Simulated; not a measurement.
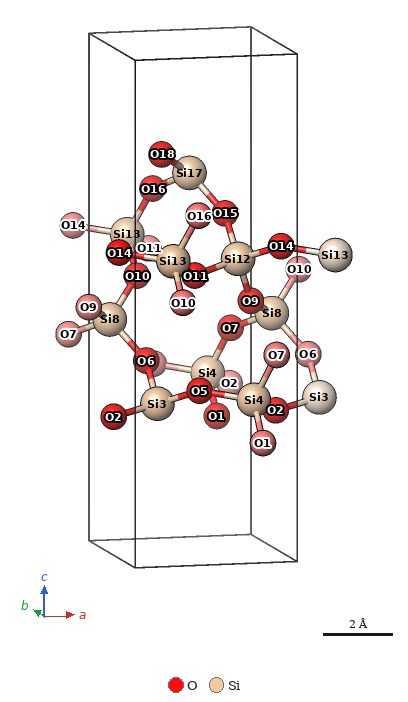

Fig. 1: The structure as given in the input (ball-and-stick view of the cell of the calculation, with the vacuum cut short, seen slightly off an axis; neighbours outside the cell are drawn fainter; atoms are numbered from 1 in the order of the input). Near neighbours in the crystal (not all of them lie inside the picture): O has 1 Si at 1.63 Å; O has 2 Si at 1.62 to 1.63 Å; Si has 3 O at 1.62 to 1.63 Å; Si has 4 O at 1.62 to 1.63 Å.

## Single-point calculation of SiO$_{2}$

System: SiO$_{2}$ (slab, 18 atoms in the cell).
Method: DFT PBE+D3(BJ), scalar-relativistic, plane waves, PAW, no spin polarisation.

The structure derives from an entry of the Crystallography Open Database. It belongs to a series of runs on one base structure; here: the slab at its places in the relaxed adsorbed structure. Figures and captions count atoms from 1; the log counts them from 0 in places.

**Input file**
```yaml
crystal:
  lattice:
    - [4.9152816296, 0.0, 0.0]
    - [0.0, 5.4220874143, 0.0]
    - [0.0, 0.0, 26.663651909]
  atoms:
    - { symbol: O, position: [0.7268435887, 0.779771652, 0.3000339198] }
    - { symbol: O, position: [0.931090104, 0.220228348, 0.321772081] }
    - { symbol: Si, position: [0.2330595199, 0.3333333333, 0.3307075852] }
    - { symbol: Si, position: [0.7330595199, 0.0, 0.3415255388] }
    - { symbol: O, position: [0.431090104, 0.1131049854, 0.350461043] }
    - { symbol: O, position: [0.2268435887, 0.5535616813, 0.3721992042] }
    - { symbol: O, position: [0.8420663073, 0.8868950146, 0.3942016519] }
    - { symbol: Si, position: [0.0338809602, 0.6666666667, 0.415939813] }
    - { symbol: O, position: [0.8420663073, 0.4464383187, 0.4376779742] }
    - { symbol: O, position: [0.2295645706, 0.7688010766, 0.4603520589] }
    - { symbol: O, position: [0.4289664114, 0.2142748663, 0.4758157137] }
    - { symbol: Si, position: [0.7278702542, 0.3240417798, 0.4889447176] }
    - { symbol: Si, position: [0.2366637253, -0.0001172292, 0.4993887089] }
    - { symbol: O, position: [0.9315799469, 0.1062472069, 0.5082039064] }
    - { symbol: O, position: [0.704636336, 0.5256189347, 0.5337068214] }
    - { symbol: O, position: [0.3663514463, 0.9085240655, 0.5522401814] }
    - { symbol: Si, position: [0.5271388074, 0.6715339472, 0.5756466262] }
    - { symbol: O, position: [0.3043284597, 0.4939132841, 0.6032139265] }
basis:
  ecutwfc: 420
kpoints:
  mp_grid: { grid: [3, 3, 1] }
hamiltonian:
  xc: pbe
  dispersion: d3bj
scf:
  occupations: { method: gaussian, width: 0.05 }
output:
  forces: true
  eigenvalues: true
  write_density: true
  volumetric_format: npy
efield:
  axis: 3
  dipole_correction: true
  ramp_width: 0.04
```

Launched with:
```bash
dft run input.yaml --threads 2 --pin off --max-ram 5120MiB --backend cpu --events-out ev --progress --plain --runs-dir out
```

**Output**
```
Engine: dft, aarch64-unknown-linux-gnu
Pseudopotentials: kind: paw
Pseudopotential: O, paw, valence charge 6, recommended cutoff 420 eV (normal), O.paw
Pseudopotential: Si, paw, valence charge 4, recommended cutoff 420 eV (normal), Si.paw
Functional definition: PBE
  parameter kappa = 0.804
  parameter beta = 0.06672455060314922
  exchange = pbe_x(kappa = kappa, mu = beta*pi^2/3)
  correlation = pbe_c(beta = beta)
Crystal: 18 atoms, lattice volume = 710.615 Å³
Basis set: ecut = 420 eV, 13879 PW (Γ), exchange–correlation on 72×80×360 points (8 copies of the dense FFT grid, shifted against one another)
Bands: 66, of which v1, the nominal top of the filled ones, is band 48 counted from 1 (47 counted from 0)
Symmetry: 1 space group operations
Space group: P1 (ITA 1), of the structure as read, at distance tolerance 8.9e-5 Å
k-points: 5 of 9 (time reversal used)
Non-local potential: O, projectors of the file, l = 0: 2, l = 1: 2, l = 2: 1
Non-local potential: Si, projectors of the file, l = 0: 2, l = 1: 2, l = 2: 2
PAW form: soft (Blöchl's): semilocal exchange-correlation on the pseudo side does not see the compensation charge
PAW one-centre angular grid: O, 110 points (default); XC on 64 Gauss nodes
PAW one-centre angular grid: Si, 110 points (default); XC on 64 Gauss nodes
Initial density: superposition of atomic densities (neutral atoms: chi_scale 0, normalization atom), corrected by the library's trained network
Initial wavefunctions: pseudopotential atomic-orbital guess
Functional: x = pbe(κ = 0.804, μ = 0.2195149727645171), c = pbe(β = 0.06672455060314922)
SCF iter   1: F=—  HF=-10636.691955 eV  |F-HF|=—  |Δ(HF+E_count)|=         —  Δρ=4.60e-3  dr2=1.14e-1  ethr=1.77e-3  p=-0.001 e·Å  D=-2.07e-4 V/Å  ΔV_dip=0.01 eV  dr2_dipole=1.98e-3  V_vac-E_F(+/−)=6.78/6.78 eV  ⟨swp⟩=8.4  Hψ=1797  notcnv=0  defer=44
efield: sawtooth ramp at fractional position 0.9316 (placed from the atoms, in the widest stretch of the axis that holds none; the zero of the levels goes with the place), width 0.0400; the density the first Hamiltonian is built on has a dipole p = -0.001 e·Å; the dipole correction subtracts the counter field D = -2.07e-4 V/Å, which shifts the + side's vacuum level by +0.01 eV against the − side's; the planar-averaged density in the ramp window peaks in size at 6.5e-7 e/Å³
preconditioner: auto → Resta (q_TF=auto, 1.954 Å⁻¹)  ε∞=1.8  [insulator: Δε(μ)=0.482 eV  Ē_g=14.968 eV  σ=0.050 eV  W_gap=1.00  n_scr=96 (ndim 8)  ℏωp=13.6 eV  f_vac=0.635  D(μ)=0.00/eV (n_scr^D=0)  ε∞_Penn≈1.8  vacuum switching on, ρ_ref=1.6e-2 e/Å³]
SCF iter   2: F=—  HF=-10636.695825 eV  |F-HF|=—  |Δ(HF+E_count)|=   3.87e-3  Δρ=5.97e-3  dr2=2.72e-1  ethr=1.18e-4  p=-0.039 e·Å  D=-9.86e-3 V/Å  ΔV_dip=0.26 eV  dr2_dipole=6.26e-4  V_vac-E_F(+/−)=6.91/6.65 eV  ⟨swp⟩=3.0  Hψ=617  notcnv=0  defer=64
SCF iter   3: F=—  HF=-10636.715159 eV  |F-HF|=—  |Δ(HF+E_count)|=   1.93e-2  Δρ=6.04e-3  dr2=3.99e-1  ethr=1.18e-4  p=-0.050 e·Å  D=-1.27e-2 V/Å  ΔV_dip=0.34 eV  dr2_dipole=5.12e-4  V_vac-E_F(+/−)=7.10/6.76 eV  ⟨swp⟩=2.8  Hψ=491  notcnv=0  defer=64
SCF iter   4: F=—  HF=-10636.682949 eV  |F-HF|=—  |Δ(HF+E_count)|=   3.22e-2  Δρ=2.54e-3  dr2=7.43e-2  ethr=1.18e-4  p=-0.048 e·Å  D=-1.21e-2 V/Å  ΔV_dip=0.32 eV  dr2_dipole=2.39e-6  V_vac-E_F(+/−)=7.02/6.70 eV  ⟨swp⟩=2.0  Hψ=418  notcnv=0  defer=64
SCF iter   5: F=—  HF=-10636.677013 eV  |F-HF|=—  |Δ(HF+E_count)|=   5.94e-3  Δρ=4.27e-4  dr2=1.59e-3  ethr=7.74e-5  p=-0.056 e·Å  D=-1.43e-2 V/Å  ΔV_dip=0.38 eV  dr2_dipole=3.98e-6  V_vac-E_F(+/−)=7.04/6.66 eV  ⟨swp⟩=2.0  Hψ=308  notcnv=0  defer=64
SCF iter   6: F=—  HF=-10636.677128 eV  |F-HF|=—  |Δ(HF+E_count)|=   1.14e-4  Δρ=1.59e-4  dr2=1.81e-4  ethr=1.65e-6  p=-0.056 e·Å  D=-1.43e-2 V/Å  ΔV_dip=0.38 eV  dr2_dipole=2.75e-7  V_vac-E_F(+/−)=7.03/6.65 eV  ⟨swp⟩=2.0  Hψ=297  notcnv=0  defer=64
SCF iter   7: F=—  HF=-10636.677167 eV  |F-HF|=—  |Δ(HF+E_count)|=   3.96e-5  Δρ=9.07e-5  dr2=8.76e-5  ethr=1.88e-7  p=-0.056 e·Å  D=-1.44e-2 V/Å  ΔV_dip=0.38 eV  dr2_dipole=5.52e-8  V_vac-E_F(+/−)=7.04/6.65 eV  ⟨swp⟩=2.6  Hψ=438  notcnv=0  defer=64
SCF iter   8: F=—  HF=-10636.677133 eV  |F-HF|=—  |Δ(HF+E_count)|=   3.45e-5  Δρ=2.51e-5  dr2=4.68e-6  ethr=9.12e-8  p=-0.057 e·Å  D=-1.44e-2 V/Å  ΔV_dip=0.38 eV  dr2_dipole=1.51e-8  V_vac-E_F(+/−)=7.04/6.65 eV  ⟨swp⟩=1.0  Hψ=330  notcnv=0  defer=66
SCF iter   9: F=—  HF=-10636.677134 eV  |F-HF|=—  |Δ(HF+E_count)|=   1.46e-6  Δρ=9.03e-6  dr2=6.57e-7  ethr=4.87e-9  p=-0.057 e·Å  D=-1.44e-2 V/Å  ΔV_dip=0.38 eV  dr2_dipole=8.27e-9  V_vac-E_F(+/−)=7.04/6.65 eV  ⟨swp⟩=3.0  Hψ=445  notcnv=0  defer=66
SCF iter  10: F=-10636.677134 eV  HF=-10636.677134 eV  |F-HF|=2.48e-8  |Δ(HF+E_count)|=   1.21e-7  Δρ=3.72e-6  dr2=8.76e-8  ethr=1.04e-10  p=-0.057 e·Å  D=-1.44e-2 V/Å  ΔV_dip=0.38 eV  dr2_dipole=5.20e-11  V_vac-E_F(+/−)=7.04/6.65 eV  ⟨swp⟩=20.6  Hψ=2538  notcnv=0
SCF 1 converged in 10 iterations: F = -10636.677134 eV  dr2 = 8.76e-8
  greatest PAW one-centre occupation: 0.875 electrons in one spin orbital (limit 2), on the O atom at site 17 (counted from 0), in its partial waves of l = 0
```

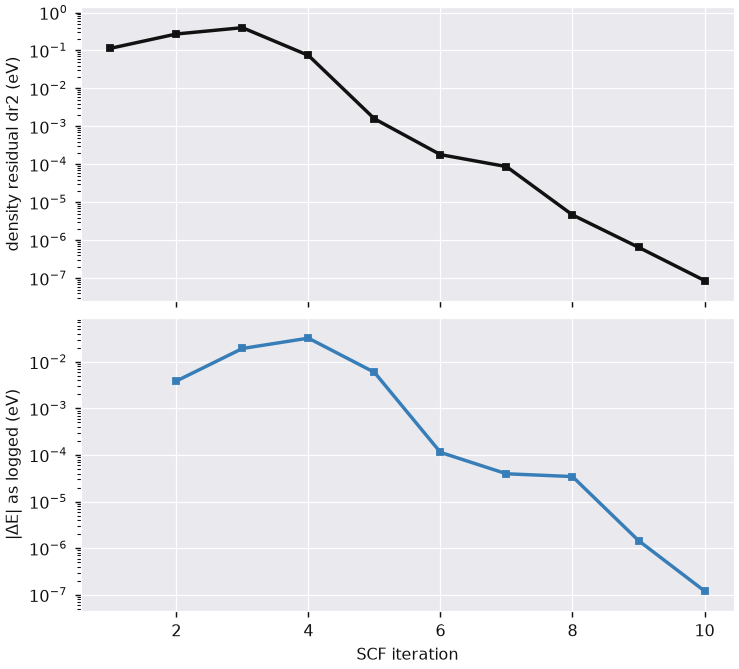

Fig. 2: Convergence of the self-consistent field: density residual dr2 and size of the energy change against the SCF iteration. The residual comes down, with one marked jump up, by a factor of about 2.5, at step 2.

```
SCF converged after 10 iterations
Free energy (F): -10636.677134 eV
Harris-Foulkes:  -10636.677134 eV  (|F-HF|=2.48e-8)
Internal energy: -10636.677134 eV  (E = F + TS)
E sigma→0 (E₀):  -10636.677134 eV
Entropy (-TS):   -0.000000 eV (-0.000 meV/atom)
Fermi energy:    -3.158096 eV
Dipole field:    D = -0.014440 V/Å  (p = -0.056706 e·Å, saw-weighted, corrected)
Work function:   Φ+ = 7.0362 eV   Φ− = 6.6512 eV
Levels:          The Fermi level and band energies are counted from a zero that moves with the ramp; work functions are not
--- Per-component energies (eV) ---
  E_band       = -1110.919840
  E_kinetic    = 2389.027138
  E_local      = -70267.963387  (includes V_loc(G=0)·N_el)
  E_nonlocal   = 720.396236
  E_hartree    = 33956.798810
  E_xc         = -1217.889211
  E_vxc        = -1412.028713  (∫ρ·V_xc dr)
  E_paw        = -4982.225061  (= ΣΔE_a)
  E_vpaw       = -453.653797  (= ΣTr[D̂ρ^β])
  E_aug_tail   = 0.030551  (compensation charges beyond the density's cutoff)
  E_efield     = 0.000409  (sawtooth field / dipole correction)
  E_vefield    = -0.341080  (∫n·V_field dr)
  E_ewald      = 28767.165614
  E_disp       = -2.018236  (pairwise vdW)
  E_smearing   = -0.000000  (= −TS)
  E_closure    = -0.000000  (closes the sum)
  Σ components = -10636.677134   (vs F -10636.677134, Δ=0.00e0)
--- Forces (eV/Å), atoms counted from 1 ---
  atom   1  O     -0.24521382     0.45994076     0.56365367
  atom   2  O      1.48307176     1.54730585    -0.48578107
  atom   3  Si    -0.99991862    -0.17291660     2.35503623
  atom   4  Si     0.44154105    -3.64222844    -2.25336989
  atom   5  O     -0.94645519     1.53568604    -0.43489343
  atom   6  O      0.53855480    -0.46353660    -0.93221944
  atom   7  O      0.41523131     0.22692576     1.21085239
  atom   8  Si    -0.76728534     0.40380312     0.03671972
  atom   9  O      0.06625189     0.10170870    -0.04991644
  atom  10  O     -0.00000879     0.02584739     0.01756284
  atom  11  O      0.08616635     0.09503601    -0.02881903
  atom  12  Si     0.12426697    -0.09705959    -0.00582459
  atom  13  Si     0.07438281     0.18845879    -0.07226522
  atom  14  O     -0.00356600    -0.12069011     0.02019399
  atom  15  O      0.73438081     1.02992195     0.25027834
  atom  16  O      0.87105133     0.38655817     0.18379902
  atom  17  Si    -4.50459332    -3.34131449    -0.11276323
  atom  18  O      2.63209153     1.83653034    -0.26239148
  max |Σ_I F_I| component: 1.48e-4 eV/Å
--- Band table (eV; the first three rows and the last of 5) ---
  k-point 0: bands = ["-24.5932", "-24.3078", "-23.5514", "-23.1878", "-23.0823", "-22.9182", "-22.8766", "-22.6190", "-22.6002", "-22.5238", "-19.4800", "-19.1562", "-13.5872", "-13.5199", "-13.1603", "-12.3598", "-10.9330", "-10.7947", "-10.6837", "-10.6088", "-10.5377", "-10.1823", "-8.6561", "-8.3802", "-8.2036", "-8.1717", "-8.0565", "-7.8731", "-7.7486", "-7.5235", "-7.2915", "-7.1743", "-6.9844", "-6.8792", "-6.6663", "-6.5896", "-6.4603", "-6.4106", "-6.2242", "-6.1575", "-5.8484", "-5.6750", "-5.5787", "-4.9026", "-4.0835", "-3.5580", "-3.5196", "-3.3544", "-3.0002", "-2.1563", "1.4960", "2.7289", "2.9846", "3.1517", "3.3669", "3.6072", "3.8319", "3.9209", "4.0296", "4.2014", "4.2197", "4.5089", "4.7487", "4.9077", "5.1300", "5.4954"]
  k-point 1: bands = ["-24.4162", "-24.2463", "-23.8813", "-23.4619", "-22.9827", "-22.8733", "-22.6521", "-22.6211", "-22.5963", "-22.5161", "-19.4888", "-19.1678", "-14.1523", "-13.6122", "-12.3056", "-11.9502", "-11.2794", "-10.9785", "-10.7671", "-10.6893", "-10.4295", "-10.1578", "-8.7967", "-8.4679", "-8.2575", "-8.0418", "-7.9300", "-7.8530", "-7.6463", "-7.4457", "-7.2657", "-7.1865", "-7.0488", "-6.8985", "-6.7755", "-6.6332", "-6.4931", "-6.3887", "-6.2466", "-6.0802", "-5.8259", "-5.7050", "-5.5801", "-5.0237", "-4.0416", "-3.5597", "-3.5338", "-3.3323", "-2.9022", "-2.0435", "2.0177", "2.6030", "3.1324", "3.2549", "3.4893", "3.7836", "3.9051", "4.0493", "4.1687", "4.3709", "4.4757", "4.5546", "4.7559", "4.9568", "5.1400", "5.2818"]
  k-point 2: bands = ["-24.3739", "-24.0744", "-23.7484", "-23.4671", "-23.1738", "-22.9921", "-22.8118", "-22.6303", "-22.6092", "-22.5013", "-19.4830", "-19.1399", "-13.6864", "-13.2613", "-12.8475", "-12.1969", "-11.3913", "-10.9443", "-10.6468", "-10.5654", "-10.5217", "-9.9714", "-8.5523", "-8.4368", "-8.2406", "-8.1784", "-7.9601", "-7.8479", "-7.7182", "-7.5718", "-7.4038", "-7.3219", "-7.2132", "-7.0065", "-6.8378", "-6.7087", "-6.5844", "-6.3922", "-6.1065", "-5.9357", "-5.8576", "-5.6516", "-5.5378", "-4.8980", "-4.0215", "-3.7108", "-3.5535", "-3.3384", "-2.8262", "-1.8977", "2.1881", "2.7256", "3.2454", "3.4647", "3.7073", "3.8187", "3.8845", "4.1735", "4.3321", "4.4868", "4.6373", "4.7697", "4.8982", "4.9652", "5.1910", "5.4092"]
  k-point 4: bands = ["-24.2543", "-24.0256", "-23.7704", "-23.6759", "-23.2056", "-22.9346", "-22.8136", "-22.6263", "-22.5907", "-22.5004", "-19.4898", "-19.1520", "-13.7631", "-13.3474", "-12.4097", "-11.8846", "-11.7337", "-11.3203", "-10.6503", "-10.4686", "-10.2941", "-10.1742", "-8.7060", "-8.6316", "-8.2797", "-8.1858", "-7.9135", "-7.7897", "-7.5621", "-7.4765", "-7.4045", "-7.1959", "-6.9960", "-6.9176", "-6.7852", "-6.6045", "-6.4459", "-6.3466", "-6.2292", "-6.1249", "-5.9351", "-5.7615", "-5.6680", "-4.9471", "-3.9839", "-3.6228", "-3.5901", "-3.3300", "-2.9105", "-1.8776", "2.5561", "2.9512", "3.2420", "3.6845", "3.7885", "4.0181", "4.1175", "4.2877", "4.4081", "4.5139", "4.7522", "4.8516", "5.0165", "5.0456", "5.1944", "5.4512"]
```

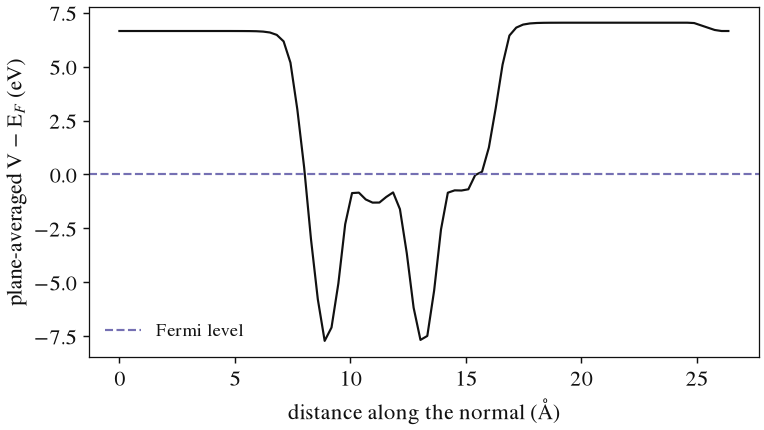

Fig. 3: Plane average of the electrostatic potential energy of an electron across the cell, from the Fermi level. The vacuum level lies 7.04 eV above the Fermi level on the upper side and 6.65 eV on the lower.

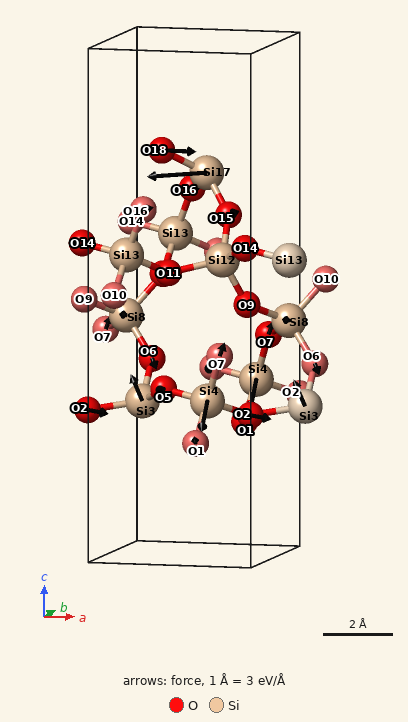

Fig. 4: Forces on the atoms as black arrows (ball-and-stick view of the cell of the calculation, with the vacuum cut short, seen slightly off an axis; neighbours outside the cell are drawn fainter; atoms are numbered from 1 in the order of the input); the smallest are left out. The largest act on Si17 (5.61 eV/Å); Si4 (4.31 eV/Å); O18 (3.22 eV/Å); Si3 (2.56 eV/Å), among others. The geometry is not a stationary point of this energy.

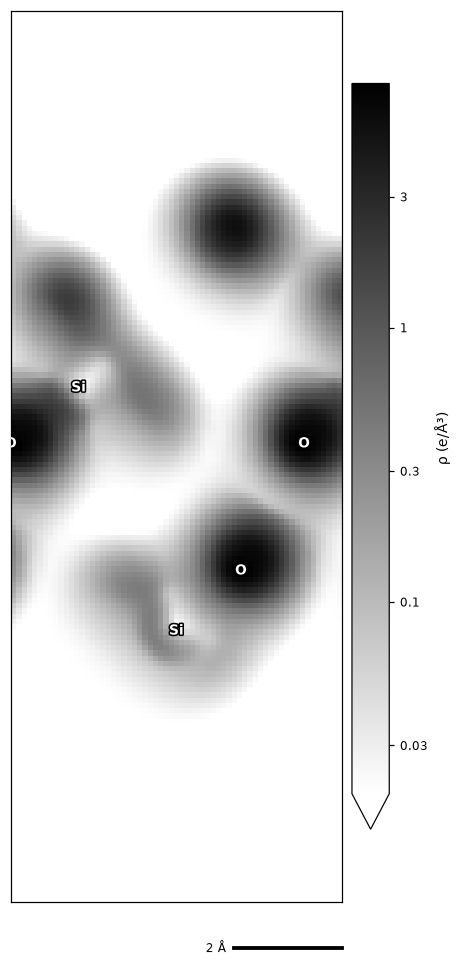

Fig. 5: Valence charge density (pseudo) on the (100) plane of the calculation cell, a cut from vacuum to vacuum. Atoms in the plane: Si and O. Si–O (1.63 Å): ρ is about 1.2 e/Å³ halfway. The density dies away to nearly zero in the vacuum. In a PAW calculation such maps are meaningful between the atoms, not at the nuclei.

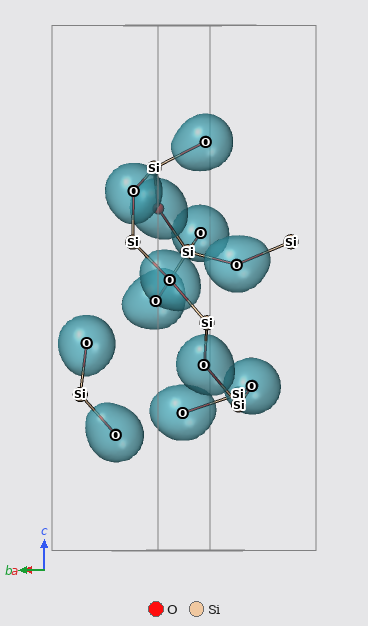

Fig. 6: Isosurface of the valence electron density at 0.8 e/Å³ (cyan), seen at an oblique angle. Sticks mark near contacts. At this value the density breaks into separate islands; it holds about 65 % of the electrons treated as valence. On the grid the lowest density along these lines, outside the cores, is 1 e/Å³ (Si–O, 1.62 Å).

**Results in brief**

```tsv
quantity	value
outcome	converged
electrons treated	96
free energy	−10636.6771 eV
vacuum level above the Fermi level, top face	7.04 eV
vacuum level above the Fermi level, bottom face	6.65 eV
Fermi energy	−3.158 eV
gap on the k-point mesh	0.33 eV
vacuum level above the Fermi level (upper face)	7.04 eV
largest force (length of the vector)	5.610 eV/Å
hardware	2 threads of Arm Neoverse V2, 24 GiB of memory available, shared host
wall time	15 s (CPU time 29 s)
peak memory	0.89 GiB
```
